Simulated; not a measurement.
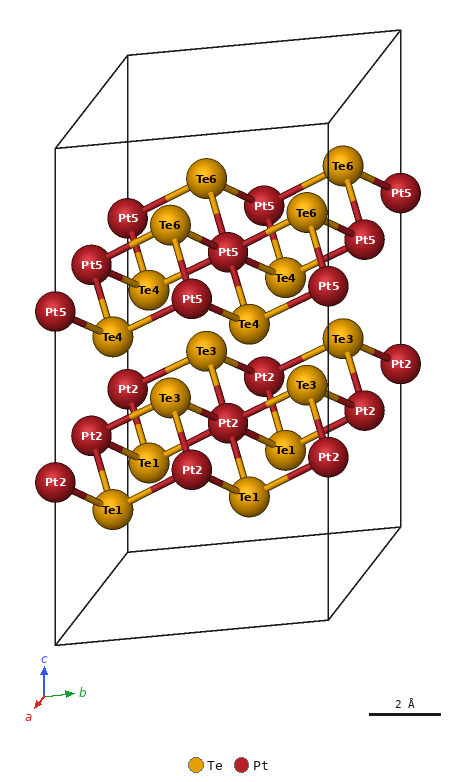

**Figure 1.** The input geometry of run A (ball-and-stick view of the 2 × 2 repeat of the cell, with the vacuum cut short, seen slightly off an axis; atoms are numbered from 1 in the order of the input). Near neighbours in the crystal (not all of them lie inside the picture): Te has 3 Pt at 2.68 to 2.71 Å; Pt has 6 Te at 2.68 to 2.71 Å.

## Two runs on PtTe₂

System: PtTe₂ (slab, 6 atoms in the cell).
Method of run A: DFT PBE, scalar-relativistic, plane waves, PAW, no spin polarisation.

The structure derives from an entry of the Crystallography Open Database. Text and figures count atoms from 1; the logs count them from 0 in places.

## The input, run A
```yaml
crystal:
  lattice:
    - [4.0085951743, 0.0, 0.0]
    - [-2.0042975872, 3.4715452544, 0.0]
    - [0.0, 0.0, 41.6312372363]
  atoms:
    - { symbol: Te, position: [0.6666666667, 0.3333333333, 0.4041895861] }
    - { symbol: Pt, position: [0.0, 0.0, 0.4381296055] }
    - { symbol: Te, position: [0.3333333333, 0.6666666667, 0.4707585881] }
    - { symbol: Te, position: [0.6666666667, 0.3333333333, 0.5292414119] }
    - { symbol: Pt, position: [0.0, 0.0, 0.5618703945] }
    - { symbol: Te, position: [0.3333333333, 0.6666666667, 0.5958104139] }
  periodic: [true, true, false]
basis:
  ecutwfc: 420
kpoints:
  mp_grid: { grid: [12, 12, 1] }
hamiltonian:
  xc: pbe
scf:
  occupations: { method: gaussian, width: 0.1 }
output:
  forces: true
  stress: true
  eigenvalues: true
  write_density: true
  write_potential: true
  elf: true
  volumetric_format: npy
relax:
  adjacent_minimum: "off"
  f_tol: 0.005
  max_steps: 50
  cell: { stress_2d_tol: 0.02 }
```

Command:
```bash
dft run input.yaml --threads 2 --pin off --max-ram 5120MiB --backend cpu --events-out ev --progress --plain --runs-dir out
```

Hardware: 2 threads of AMD EPYC (Zen 5), 32 GiB of memory available, shared host.

## Output, shortened to warnings, some set-up lines, iterations and results (run A)
```
WARN: The output density's exchange-correlation potential varies sharply where the density is thin. Do not read a vacuum level from v_tot or v_xc, or from such a field of the output density. On a cell that repeats whose density bears no net charge and no dipole along the vacuum's axis use v_es (v_loc + v_h of the components); under efield.dipole_correction with no amplitude use v_es + v_field, …
Basis set: ecut = 420 eV, 11371 PW (Γ), exchange–correlation on 54×54×576 points (8 copies of the dense FFT grid, shifted against one another)
Symmetry: 12 space group operations
k-points: 19 of 144
Initial density: superposition of atomic densities (neutral atoms: chi_scale 0, normalization atom), corrected by the library's trained network
[...]
SCF iter   1: F=—  HF=-52968.040732 eV  |F-HF|=—  |Δ(HF+E_count)|=         —  Δρ=1.82e-3  dr2=2.29e-2  ethr=1.77e-3  ⟨swp⟩=15.9  Hψ=7177  notcnv=0  defer=13
SCF iter   2: F=—  HF=-52968.029800 eV  |F-HF|=—  |Δ(HF+E_count)|=   1.09e-2  Δρ=8.63e-4  dr2=7.55e-3  ethr=2.29e-5  ⟨swp⟩=3.7  Hψ=2921  notcnv=0  defer=71
SCF iter   3: F=—  HF=-52968.028454 eV  |F-HF|=—  |Δ(HF+E_count)|=   1.35e-3  Δρ=2.39e-4  dr2=4.61e-4  ethr=7.55e-6  ⟨swp⟩=3.2  Hψ=2274  notcnv=0  defer=71
SCF iter   4: F=—  HF=-52968.028447 eV  |F-HF|=—  |Δ(HF+E_count)|=   7.06e-6  Δρ=5.82e-5  dr2=1.88e-5  ethr=4.61e-7  ⟨swp⟩=2.8  Hψ=2126  notcnv=0  defer=71
SCF iter   5: F=—  HF=-52968.028747 eV  |F-HF|=—  |Δ(HF+E_count)|=   3.00e-4  Δρ=1.47e-5  dr2=1.06e-6  ethr=1.88e-8  ⟨swp⟩=3.8  Hψ=2629  notcnv=0  defer=71
[... 58 lines ...]
SCF iter   6: F=—  HF=-52968.089863 eV  |F-HF|=—  |Δ(HF+E_count)|=   8.92e-8  Δρ=7.41e-8  dr2=4.63e-11  ethr=1.00e-12  ⟨swp⟩=3.4  Hψ=2406  notcnv=0  defer=11
SCF iter   7: F=—  HF=-52968.089863 eV  |F-HF|=—  |Δ(HF+E_count)|=   1.59e-8  Δρ=2.55e-8  dr2=6.10e-12  ethr=1.00e-12  ⟨swp⟩=1.9  Hψ=1259  notcnv=0  defer=11
SCF iter   8: F=-52968.089863 eV  HF=-52968.089863 eV  |F-HF|=1.09e-10  |Δ(HF+E_count)|=   3.30e-9  Δρ=7.69e-9  dr2=5.06e-13  ethr=1.00e-12  ⟨swp⟩=20.3  Hψ=7968  notcnv=0
SCF 7 converged in 8 iterations: F = -52968.089863 eV  dr2 = 5.06e-13
relax step   7: F+E_penalty+E_count = -52968.08986253 eV  Δ(F+E_penalty+E_count) = -8.243e-4 eV  max|allowed force component| = 1.018e-3 eV/Å  Δτ_max = 0.0000 Å  P = -0.003 …
basis re-selected at this cell: Δ(F+E_penalty+E_count) = -8.243e-4 eV, ΔP = -0.004 N/m vs the last step (what re-selecting the basis moved, of the pressure what is left beyond the Pulay correction that the steps carried, after the strain that the cell walked since its last selection, with what the …
[...]
```

The input of run B differs as follows (lines with − go, lines with + come):
```diff
-  ecutwfc: 420
+  ecutwfc: 500
-  xc: pbe
+  xc: r2scan
-  write_density: true
-  write_potential: true
-  elf: true
-  volumetric_format: npy
```

Predict how the results change.

The total energies belong to different methods, so their difference says nothing on which is more stable or more accurate. The work function goes from 4.27 to 4.32 eV. The functional changes from PBE to r2SCAN. The SCF takes 61 iterations over all geometry steps against 54. On the same kind of shared host run B took about 2 times as long.

## Output, shortened to warnings, some set-up lines, iterations and results (run B)
```
Basis set: ecut = 500 eV, 14833 PW (Γ), exchange–correlation on 120×120×1280 points (64 copies of the dense FFT grid, shifted against one another)
Symmetry: 12 space group operations
k-points: 19 of 144
Initial density: superposition of atomic densities (neutral atoms: chi_scale 0, normalization atom), corrected by the library's trained network
[...]
SCF iter   1: F=—  HF=-53055.222511 eV  |F-HF|=—  |Δ(HF+E_count)|=         —  Δρ=2.83e-3  dr2=4.85e-2  dr2_τ=7.40e-2  ethr=1.77e-3  ⟨swp⟩=16.0  Hψ=7200  notcnv=0  defer=16
SCF iter   2: F=—  HF=-53055.274941 eV  |F-HF|=—  |Δ(HF+E_count)|=   5.24e-2  Δρ=1.22e-3  dr2=1.35e-2  dr2_τ=3.93e-3  ethr=4.85e-5  ⟨swp⟩=4.1  Hψ=3106  notcnv=0  defer=86
SCF iter   3: F=—  HF=-53055.273976 eV  |F-HF|=—  |Δ(HF+E_count)|=   9.65e-4  Δρ=3.14e-4  dr2=1.14e-3  dr2_τ=7.26e-5  ethr=1.35e-5  ⟨swp⟩=3.8  Hψ=2431  notcnv=0  defer=86
SCF iter   4: F=—  HF=-53055.273992 eV  |F-HF|=—  |Δ(HF+E_count)|=   1.57e-5  Δρ=1.33e-4  dr2=2.47e-4  dr2_τ=1.30e-5  ethr=1.14e-6  ⟨swp⟩=3.0  Hψ=2283  notcnv=0  defer=86
SCF iter   5: F=—  HF=-53055.273964 eV  |F-HF|=—  |Δ(HF+E_count)|=   2.75e-5  Δρ=3.06e-5  dr2=9.84e-6  dr2_τ=5.70e-7  ethr=2.47e-7  ⟨swp⟩=3.0  Hψ=2175  notcnv=0  defer=86
[... 67 lines ...]
SCF iter   7: F=-53055.318578 eV  HF=-53055.318578 eV  |F-HF|=3.78e-10  |Δ(HF+E_count)|=  1.96e-10  Δρ=6.83e-9  dr2=3.85e-13  dr2_τ=6.43e-14  ethr=1.00e-12  ⟨swp⟩=17.8  …
SCF iter   8: F=-53055.318578 eV  HF=-53055.318578 eV  |F-HF|=1.31e-10  |Δ(HF+E_count)|=  2.76e-10  Δρ=2.59e-9  dr2=5.58e-14  dr2_τ=3.30e-15  ethr=1.00e-12  ⟨swp⟩=6.0  …
SCF iter   9: F=-53055.318578 eV  HF=-53055.318578 eV  |F-HF|=7.28e-12  |Δ(HF+E_count)|=  1.67e-10  Δρ=6.71e-9  dr2=1.24e-12  dr2_τ=3.19e-14  ethr=1.00e-12  ⟨swp⟩=8.3  …
SCF 8 converged in 9 iterations: F = -53055.318578 eV  dr2 = 1.24e-12
relax step   8: F+E_penalty+E_count = -53055.31857768 eV  Δ(F+E_penalty+E_count) = -5.778e-5 eV  max|allowed force component| = 2.392e-3 eV/Å  Δτ_max = 0.0000 Å  P = +0.005 …
basis re-selected at this cell: Δ(F+E_penalty+E_count) = -5.778e-5 eV, ΔP = +0.001 N/m vs the last step (what re-selecting the basis moved, of the pressure what is left beyond the Pulay correction that the steps carried, after the strain that the cell walked since its last selection, with what the …
SCF converged after 9 iterations
an eigenvalue changed by more than its tolerance at an iteration that met the thresholds in force, so the SCF went on 2 times, its first undamped step at iteration 8: the last check found none over its tolerance
Free energy (F): -53055.318578 eV
Harris-Foulkes:  -53055.318578 eV  (|F-HF|=7.28e-12)
Internal energy: -53055.306019 eV  (E = F + TS)
E sigma→0 (E₀):  -53055.312298 eV
Entropy (-TS):   -0.012558 eV (-2.093 meV/atom)
Fermi energy:    -4.322885 eV
--- Per-component energies (eV) ---
  E_band       = -3288.360017
  E_kinetic    = 1997.478164
  E_local      = -459279.688189  (includes V_loc(G=0)·N_el)
  E_nonlocal   = -839.937180
  E_hartree    = 229024.687001
  E_xc         = -961.522243
  E_vxc        = -1123.703800  (∫ρ·V_xc dr)
  E_paw        = -37706.543701  (= ΣΔE_a)
  E_vpaw       = -2163.099011  (= ΣTr[D̂ρ^β])
  E_aug_tail   = 0.000157  (compensation charges beyond the density's cutoff)
  E_vtau       = 71.215578  (kinetic-family band-sum trace: ∫τ·v_τ [+ j·A + Jᵃ·Aᵃ] dr)
  E_ewald      = 214709.543539
  E_core_change = 0.676433  (= ΣΔE_core)
  E_smearing   = -0.012558  (= −TS)
  E_closure    = -0.000000  (closes the sum)
  Σ components = -53055.318578   (vs F -53055.318578, Δ=0.00e0)
--- Forces (eV/Å), atoms counted from 1 ---
  atom   1  Te    -0.00000000     0.00000000     0.00019485
  atom   2  Pt     0.00000000    -0.00000000    -0.00239231
  atom   3  Te     0.00000000    -0.00000000     0.00042265
  atom   4  Te    -0.00000000     0.00000000    -0.00042265
  atom   5  Pt    -0.00000000     0.00000000     0.00239231
  atom   6  Te     0.00000000    -0.00000000    -0.00019485
  max |Σ_I F_I| component: 8.67e-19 eV/Å
--- 2D stress c σ (N/m, compression-positive) ---
        0.004898      -0.000000       0.000000
       -0.000000       0.004898      -0.000000
        0.000000      -0.000000       0.000000
  P = ½ c Tr σ = 0.0049 N/m
  ° read free of the cell's end (the report's vacuum.weakly_bound_levels)
[...]
```

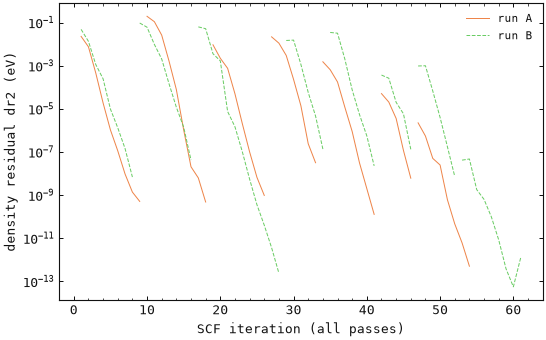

**Figure 2.** Convergence of the two runs: density residual dr2 against the SCF iteration. A break in a curve parts two SCF passes. Run A takes 54 iterations in all, and run B takes 61.

## The two runs side by side

| quantity | run A | run B |
| --- | --- | --- |
| outcome | converged | converged |
| free energy per atom (eV) | −8828.0150 | −8842.5531 |
| energy per atom, smearing taken to zero (eV) | −8828.0139 | −8842.5520 |
| gap on the mesh (eV) | 0.00 | 0.00 |
| work function (eV) | 4.27 | 4.32 |
| largest force (eV/Å) | 0.001 | 0.002 |
| SCF iterations | 54 | 61 |
| irreducible k-points | 19 | 19 |
| wall time (shared host) | 67 s | 2.2 min |

For both runs: Spin–orbit coupling is left out, which matters for Pt. For run A: Warnings: the exchange-correlation potential is rough where the density is thin.
